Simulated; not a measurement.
Single-point calculation of Sn₈O

System: Sn₈O (slab, 9 atoms in the cell).
Method: DFT, PBEsol, plane waves, PAW, no spin polarisation.

The structure derives from an entry of the Crystallography Open Database. Figures and captions count atoms from 1; the log counts them from 0 in places.

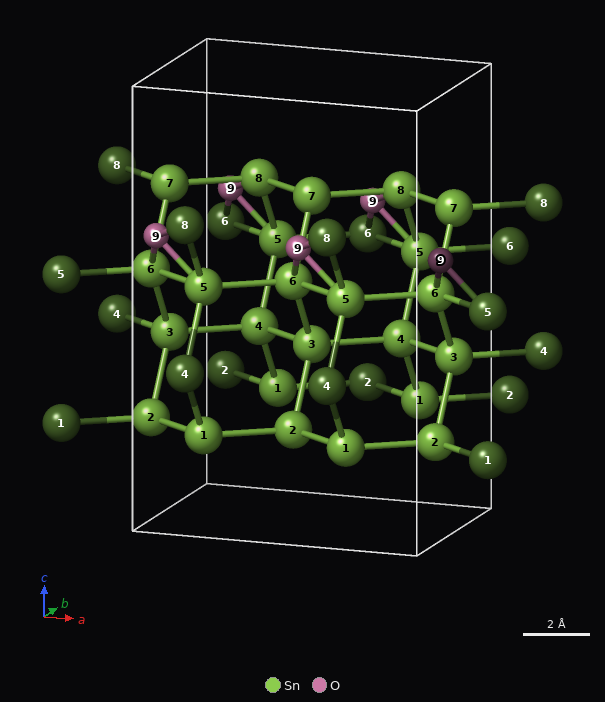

The structure as given in the input (ball-and-stick view of the 2 × 1 repeat of the cell, with the vacuum cut short, seen slightly off an axis; neighbours outside the cell are drawn fainter; atoms are numbered from 1 in the order of the input). An atom can appear more than once, as a periodic image. Near neighbours in the periodic cell (some may lie outside the picture): Sn has 3 Sn at 2.83 Å; Sn has 4 Sn at 2.83 to 2.87 Å; Sn has 1 O at 2.13 to 2.33 Å and 4 Sn at 2.83 to 2.87 Å; Sn has 1 O at 2.40 Å and 3 Sn at 2.83 Å; O has 3 Sn at 2.13 to 2.40 Å.

Input file:
```yaml
crystal:
  lattice:
    - [4.6255804186, 0.0, 0.0]
    - [0.0, 6.5415585618, 0.0]
    - [0.0, 0.0, 25.9383706279]
  atoms:
    - { symbol: Sn, position: [0.5, 0.0, 0.3276998437] }
    - { symbol: Sn, position: [0.0, 0.25, 0.3276998437] }
    - { symbol: Sn, position: [0.0, 0.5, 0.416864666] }
    - { symbol: Sn, position: [0.5, 0.75, 0.416864666] }
    - { symbol: Sn, position: [0.5, -0.0008212281, 0.507759393] }
    - { symbol: Sn, position: [0.0, 0.2508212281, 0.507759393] }
    - { symbol: Sn, position: [0.0, 0.5006201598, 0.5966396219] }
    - { symbol: Sn, position: [0.5, 0.7493798402, 0.5966396219] }
    - { symbol: O, position: [0.1666666667, 1.0006201598, 0.564573119] }
basis:
  ecutwfc: 420
kpoints:
  mp_grid: { grid: [6, 5, 1] }
hamiltonian:
  xc: pbesol
scf:
  occupations: { method: fermi_dirac, width: 0.01 }
  mixing: { algorithm: msr1, beta: 0.9, ndim: 4 }
output:
  forces: true
  eigenvalues: true
efield:
  axis: 3
  dipole_correction: true
  ramp_width: 0.04
```

Launched with:
```bash
dft run input.yaml --threads 2 --pin off --max-ram 5120MiB --backend cpu --events-out ev --progress --plain --runs-dir out
```

The program's output:
```
Engine: dft, x86_64-unknown-linux-gnu
Pseudopotentials: kind: paw
Pseudopotential: Sn, paw, valence charge 14, recommended cutoff 420 eV (normal), Sn.paw
Pseudopotential: O, paw, valence charge 6, recommended cutoff 420 eV (normal), O.paw
Functional definition: PBEsol
  exchange = pbesol_x
  correlation = pbesol_c
Crystal: 9 atoms, lattice volume = 784.856 Å³
Basis set: ecut = 420 eV, 15333 PW (Γ), exchange–correlation on 64×90×360 points (8 copies of the dense FFT grid, shifted against one another)
Bands: 71, of which v1, the nominal top of the filled ones, is band 59 counted from 1 (58 counted from 0)
Symmetry: 1 space group operations
Space group: P1 (ITA 1), of the structure as read, at distance tolerance 9.2e-5 Å
k-points: 16 of 30 (time reversal used)
Non-local potential: Sn, projectors of the file, l = 0: 2, l = 1: 2, l = 2: 2, l = 3: 2
Non-local potential: O, projectors of the file, l = 0: 2, l = 1: 2, l = 2: 1
PAW form: soft (Blöchl's): semilocal exchange-correlation on the pseudo side does not see the compensation charge
PAW frozen core: Sn, regenerated for the run's functional, and the local potential with it (the file was generated under x = pbe(κ = 0.804, μ = 0.2195149727645171), c = pbe(β = 0.06672455060314922))
PAW frozen core: O, regenerated for the run's functional, and the local potential with it (the file was generated under x = pbe(κ = 0.804, μ = 0.2195149727645171), c = pbe(β = 0.06672455060314922))
PAW one-centre angular grid: Sn, 590 points (default); XC on 64 Gauss nodes
PAW one-centre angular grid: O, 110 points (default); XC on 64 Gauss nodes
Initial density: superposition of atomic densities (neutral atoms: chi_scale 0, normalization atom), corrected by the library's trained network
Initial wavefunctions: pseudopotential atomic-orbital guess
Functional: x = pbesol(κ = 0.804, μ = 0.12345679012345678), c = pbesol(β = 0.046)
SCF iter   1: F=—  HF=-48153.739587 eV  |F-HF|=—  |Δ(HF+E_count)|=         —  Δρ=3.97e-3  dr2=1.35e-1  ethr=1.77e-3  p=0.036 e·Å  D=8.22e-3 V/Å  ΔV_dip=-0.21 eV  dr2_dipole=2.86e-5  V_vac-E_F(+/−)=4.30/4.51 eV  ⟨swp⟩=8.5  Hψ=4844  notcnv=0  defer=16
efield: sawtooth ramp at fractional position 0.9422 (placed from the atoms, in the widest stretch of the axis that holds none; the zero of the levels goes with the place), width 0.0400; the density the first Hamiltonian is built on has a dipole p = 0.036 e·Å; the dipole correction subtracts the counter field D = 8.22e-3 V/Å, which shifts the + side's vacuum level by -0.21 eV against the − side's; the planar-averaged density in the ramp window peaks in size at 7.9e-7 e/Å³
preconditioner: auto → LDOS  [insulator: Δε(μ)=0.039 eV  Ē_g=18.422 eV  σ=0.010 eV  W_gap=0.57  n_scr=118 (ndim 4)  ℏωp=14.4 eV  f_vac=0.602  D(μ)=9.55/eV (n_scr^D=40)  ε∞_Penn≈1.6  β=0.9 kept]
SCF iter   2: F=—  HF=-48153.721570 eV  |F-HF|=—  |Δ(HF+E_count)|=   1.80e-2  Δρ=1.36e-3  dr2=2.14e-2  ethr=1.14e-4  p=0.026 e·Å  D=5.91e-3 V/Å  ΔV_dip=-0.15 eV  dr2_dipole=1.98e-4  V_vac-E_F(+/−)=4.29/4.44 eV  ⟨swp⟩=3.2  Hψ=2454  notcnv=0  defer=65
SCF iter   3: F=—  HF=-48153.719537 eV  |F-HF|=—  |Δ(HF+E_count)|=   2.03e-3  Δρ=7.80e-4  dr2=6.82e-3  ethr=1.81e-5  p=0.024 e·Å  D=5.61e-3 V/Å  ΔV_dip=-0.15 eV  dr2_dipole=5.45e-6  V_vac-E_F(+/−)=4.27/4.41 eV  ⟨swp⟩=3.4  Hψ=2272  notcnv=0  defer=65
SCF iter   4: F=—  HF=-48153.718754 eV  |F-HF|=—  |Δ(HF+E_count)|=   7.83e-4  Δρ=3.42e-4  dr2=1.54e-3  ethr=5.78e-6  p=0.023 e·Å  D=5.34e-3 V/Å  ΔV_dip=-0.14 eV  dr2_dipole=8.31e-6  V_vac-E_F(+/−)=4.26/4.40 eV  ⟨swp⟩=2.7  Hψ=2040  notcnv=0  defer=65
SCF iter   5: F=—  HF=-48153.718621 eV  |F-HF|=—  |Δ(HF+E_count)|=   1.33e-4  Δρ=9.90e-5  dr2=1.83e-4  ethr=1.31e-6  p=0.022 e·Å  D=5.15e-3 V/Å  ΔV_dip=-0.13 eV  dr2_dipole=5.48e-6  V_vac-E_F(+/−)=4.25/4.38 eV  ⟨swp⟩=3.0  Hψ=2118  notcnv=0  defer=65
SCF iter   6: F=—  HF=-48153.718610 eV  |F-HF|=—  |Δ(HF+E_count)|=   1.10e-5  Δρ=2.87e-5  dr2=3.48e-5  ethr=1.55e-7  p=0.022 e·Å  D=5.10e-3 V/Å  ΔV_dip=-0.13 eV  dr2_dipole=3.06e-6  V_vac-E_F(+/−)=4.25/4.38 eV  ⟨swp⟩=3.0  Hψ=2050  notcnv=0  defer=65
SCF iter   7: F=—  HF=-48153.718612 eV  |F-HF|=—  |Δ(HF+E_count)|=   2.65e-6  Δρ=1.64e-5  dr2=1.19e-5  ethr=2.95e-8  p=0.022 e·Å  D=5.09e-3 V/Å  ΔV_dip=-0.13 eV  dr2_dipole=1.51e-6  V_vac-E_F(+/−)=4.25/4.38 eV  ⟨swp⟩=1.1  Hψ=1079  notcnv=0  defer=65
SCF iter   8: F=—  HF=-48153.718612 eV  |F-HF|=—  |Δ(HF+E_count)|=   1.31e-7  Δρ=1.06e-5  dr2=1.44e-6  ethr=1.01e-8  p=0.022 e·Å  D=5.08e-3 V/Å  ΔV_dip=-0.13 eV  dr2_dipole=1.06e-7  V_vac-E_F(+/−)=4.25/4.38 eV  ⟨swp⟩=3.0  Hψ=2002  notcnv=0  defer=65
SCF iter   9: F=—  HF=-48153.718612 eV  |F-HF|=—  |Δ(HF+E_count)|=   3.00e-7  Δρ=4.70e-6  dr2=5.27e-7  ethr=1.22e-9  p=0.022 e·Å  D=5.08e-3 V/Å  ΔV_dip=-0.13 eV  dr2_dipole=7.28e-8  V_vac-E_F(+/−)=4.25/4.38 eV  ⟨swp⟩=2.0  Hψ=2014  notcnv=0  defer=65
SCF iter  10: F=—  HF=-48153.718612 eV  |F-HF|=—  |Δ(HF+E_count)|=   4.73e-8  Δρ=2.26e-6  dr2=1.24e-7  ethr=4.47e-10  p=0.022 e·Å  D=5.08e-3 V/Å  ΔV_dip=-0.13 eV  dr2_dipole=1.29e-8  V_vac-E_F(+/−)=4.25/4.38 eV  ⟨swp⟩=2.4  Hψ=2030  notcnv=0  defer=65
SCF iter  11: F=-48153.718612 eV  HF=-48153.718612 eV  |F-HF|=1.39e-8  |Δ(HF+E_count)|=   3.54e-8  Δρ=1.35e-6  dr2=3.12e-8  ethr=8.47e-11  p=0.022 e·Å  D=5.08e-3 V/Å  ΔV_dip=-0.13 eV  dr2_dipole=6.25e-10  V_vac-E_F(+/−)=4.25/4.38 eV  ⟨swp⟩=19.0  Hψ=4878  notcnv=0
SCF 1 converged in 11 iterations: F = -48153.718612 eV  dr2 = 3.12e-8
  greatest PAW one-centre occupation: 0.992 electrons in one spin orbital (limit 2), on the Sn atom at site 7 (counted from 0), in its partial waves of l = 2
```

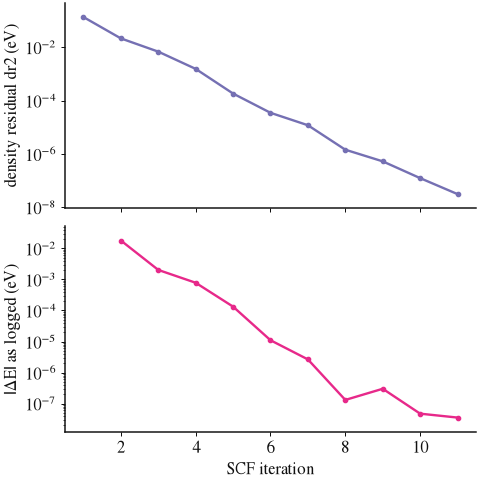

Convergence of the self-consistent field: density residual dr2 and size of the energy change against the SCF iteration. The residual falls at every step.

```
SCF converged after 11 iterations
Free energy (F): -48153.718612 eV
Harris-Foulkes:  -48153.718612 eV  (|F-HF|=1.39e-8)
Internal energy: -48153.715558 eV  (E = F + TS)
E sigma→0 (E₀):  -48153.717085 eV
Entropy (-TS):   -0.003054 eV (-0.339 meV/atom)
Fermi energy:    -0.127801 eV
Dipole field:    D = 0.005060 V/Å  (p = 0.021948 e·Å, saw-weighted, corrected)
Work function:   Φ+ = 4.2460 eV   Φ− = 4.3772 eV
Levels:          The Fermi level and band energies are counted from a zero that moves with the ramp; work functions are not
--- Per-component energies (eV) ---
  E_band       = -1901.548479
  E_kinetic    = 1666.887033
  E_local      = -85668.331868  (includes V_loc(G=0)·N_el)
  E_nonlocal   = -195.378486
  E_hartree    = 43014.738694
  E_xc         = -3101.547471
  E_vxc        = -861.650768  (∫ρ·V_xc dr)
  E_paw        = -32672.212482  (= ΣΔE_a)
  E_vpaw       = -2872.479652  (= ΣTr[D̂ρ^β])
  E_aug_tail   = 0.002302  (compensation charges beyond the density's cutoff)
  E_efield     = 0.000056  (sawtooth field / dipole correction)
  E_vefield    = -0.081578  (∫n·V_field dr)
  E_ewald      = 28799.812658
  E_core_change = 2.314006  (= ΣΔE_core)
  E_smearing   = -0.003054  (= −TS)
  E_closure    = 0.000000  (closes the sum)
  Σ components = -48153.718612   (vs F -48153.718612, Δ=0.00e0)
--- Forces (eV/Å), atoms counted from 1 ---
  atom   1  Sn     0.00967785     0.11600231    -0.02188002
  atom   2  Sn    -0.00097858    -0.05788461     0.00180711
  atom   3  Sn     0.04893141     0.01050448    -0.29015367
  atom   4  Sn    -0.13356680     0.02816015    -0.00255115
  atom   5  Sn    -0.04554722    -0.05740727    -0.44721467
  atom   6  Sn    -0.07498204    -0.09063676     0.41377733
  atom   7  Sn     0.13834381    -0.04605274     0.20199229
  atom   8  Sn    -0.61928575     0.08622472     0.13759874
  atom   9  O      0.67740057     0.01110646     0.00665421
  max |Σ_I F_I| component: 3.02e-5 eV/Å
--- Band table (eV; the first three rows and the last of 16) ---
  k-point 0: bands = ["-21.7942", "-21.7388", "-21.7158", "-21.6759", "-21.6484", "-21.6243", "-21.6063", "-21.5843", "-21.5793", "-21.5671", "-21.5585", "-21.5290", "-21.4941", "-21.4671", "-21.4605", "-21.4567", "-21.4347", "-21.4213", "-21.3913", "-21.3880", "-21.3783", "-21.3593", "-21.3524", "-21.3382", "-21.3187", "-21.3117", "-21.2842", "-21.2716", "-21.2518", "-21.2461", "-21.2424", "-21.2271", "-21.2099", "-21.1890", "-21.1752", "-21.1467", "-21.0957", "-21.0884", "-21.0682", "-20.9855", "-17.6978", "-9.9461", "-9.0789", "-8.4771", "-7.7481", "-7.1692", "-6.1891", "-4.4157", "-3.8870", "-3.2582", "-3.1129", "-2.5801", "-2.2733", "-1.9580", "-1.6284", "-1.4225", "-0.8435", "-0.4350", "-0.1603", "0.4917", "0.8240", "1.1666", "1.2309", "1.7024", "1.8572", "1.9506", "2.3340", "2.8934", "3.5843", "3.6950", "3.7898"]
  k-point 1: bands = ["-21.7917", "-21.7355", "-21.7140", "-21.6740", "-21.6560", "-21.6268", "-21.6080", "-21.5864", "-21.5777", "-21.5687", "-21.5519", "-21.5311", "-21.5057", "-21.4738", "-21.4628", "-21.4454", "-21.4336", "-21.4133", "-21.4057", "-21.3927", "-21.3742", "-21.3509", "-21.3436", "-21.3323", "-21.3167", "-21.3025", "-21.2914", "-21.2817", "-21.2549", "-21.2441", "-21.2386", "-21.2317", "-21.2144", "-21.1836", "-21.1688", "-21.1480", "-21.0992", "-21.0875", "-21.0707", "-20.9867", "-17.6966", "-9.8453", "-9.1030", "-8.5177", "-8.2386", "-6.6739", "-5.9370", "-4.7446", "-3.9564", "-3.5893", "-2.8852", "-2.4882", "-2.2506", "-1.9211", "-1.5675", "-1.0930", "-0.7062", "-0.5418", "-0.1125", "0.3111", "0.5373", "1.0499", "1.3629", "1.4899", "1.7374", "1.9105", "2.5462", "3.1848", "3.3360", "3.8940", "4.0417"]
  k-point 2: bands = ["-21.7874", "-21.7277", "-21.7118", "-21.6747", "-21.6647", "-21.6300", "-21.6088", "-21.5923", "-21.5839", "-21.5645", "-21.5486", "-21.5221", "-21.5183", "-21.4848", "-21.4651", "-21.4458", "-21.4302", "-21.4120", "-21.4105", "-21.3822", "-21.3787", "-21.3411", "-21.3345", "-21.3217", "-21.3120", "-21.3083", "-21.2874", "-21.2783", "-21.2631", "-21.2470", "-21.2438", "-21.2366", "-21.2231", "-21.1698", "-21.1554", "-21.1541", "-21.1074", "-21.0840", "-21.0766", "-20.9885", "-17.6947", "-9.5846", "-9.1607", "-8.8202", "-8.5375", "-6.0413", "-5.4064", "-5.2657", "-4.5172", "-3.5662", "-3.0299", "-2.6852", "-1.6766", "-1.4542", "-1.2910", "-0.8841", "-0.7676", "-0.6664", "-0.2886", "-0.0318", "0.3139", "0.8725", "1.1775", "1.4834", "1.7598", "1.9730", "2.8387", "3.1740", "3.7088", "3.9281", "4.1310"]
  k-point 15: bands = ["-21.8023", "-21.7531", "-21.7020", "-21.6912", "-21.6380", "-21.6187", "-21.6091", "-21.5791", "-21.5740", "-21.5508", "-21.5322", "-21.5157", "-21.4947", "-21.4813", "-21.4667", "-21.4561", "-21.4243", "-21.4094", "-21.3967", "-21.3920", "-21.3741", "-21.3694", "-21.3555", "-21.3498", "-21.3260", "-21.3173", "-21.3060", "-21.2829", "-21.2596", "-21.2224", "-21.2214", "-21.2084", "-21.2029", "-21.1961", "-21.1807", "-21.1786", "-21.1038", "-21.0998", "-21.0099", "-21.0083", "-17.6427", "-8.7801", "-8.4531", "-7.8973", "-7.6486", "-6.8889", "-6.6058", "-6.3201", "-6.0836", "-3.9574", "-3.6061", "-3.2970", "-2.4337", "-2.1131", "-1.9139", "-1.6520", "-1.1212", "-0.7845", "-0.6015", "-0.2712", "0.3015", "0.7023", "1.8102", "1.9940", "2.7214", "3.0192", "3.2817", "3.7931", "4.1651", "4.3551", "4.4840"]
```

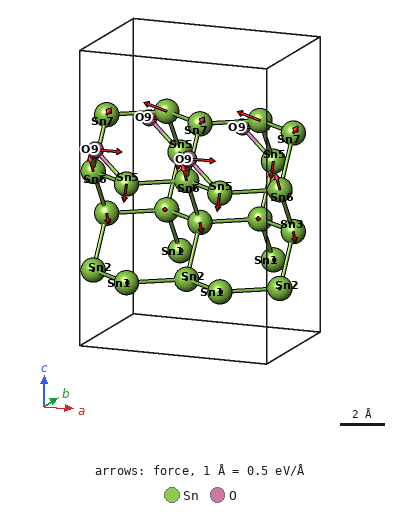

Forces on the atoms as red arrows (ball-and-stick view of the 2 × 1 repeat of the cell, with the vacuum cut short, seen slightly off an axis; atoms are numbered from 1 in the order of the input). The largest act on O9 (0.68 eV/Å); Sn8 (0.64 eV/Å); Sn5 (0.45 eV/Å); Sn6 (0.43 eV/Å), among others. The geometry is not a stationary point of this energy.

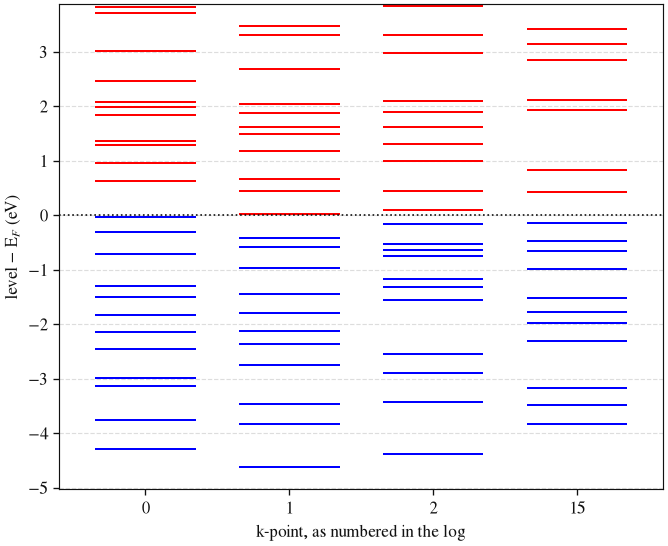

Kohn–Sham levels near the Fermi level (dotted) at the few k-points that the log prints; levels within 0.02 eV of each other stand side by side. The system is metallic on the full mesh.

Results in brief:

| quantity | value |
| --- | --- |
| outcome | converged |
| electrons treated | 118 |
| free energy | −48153.7186 eV |
| Fermi energy | −0.128 eV |
| gap on the k-point mesh | none (metallic) |
| largest force (length of the vector) | 0.678 eV/Å |
| hardware | 2 threads of Intel Xeon @ 2.50GHz (Skylake/Cascade Lake), 192 GiB of memory available, shared host |
| wall time | 68 s (CPU time 2.1 min) |
| peak memory | 1.4 GiB |

Remarks:

Settings noted for this run: scf.occupations.method set to fermi_dirac (from gaussian); scf.occupations.width set to 0.01 (from 0.1); scf.mixing.algorithm set to msr1; scf.mixing.beta set to 0.9; scf.mixing.ndim set to 4.
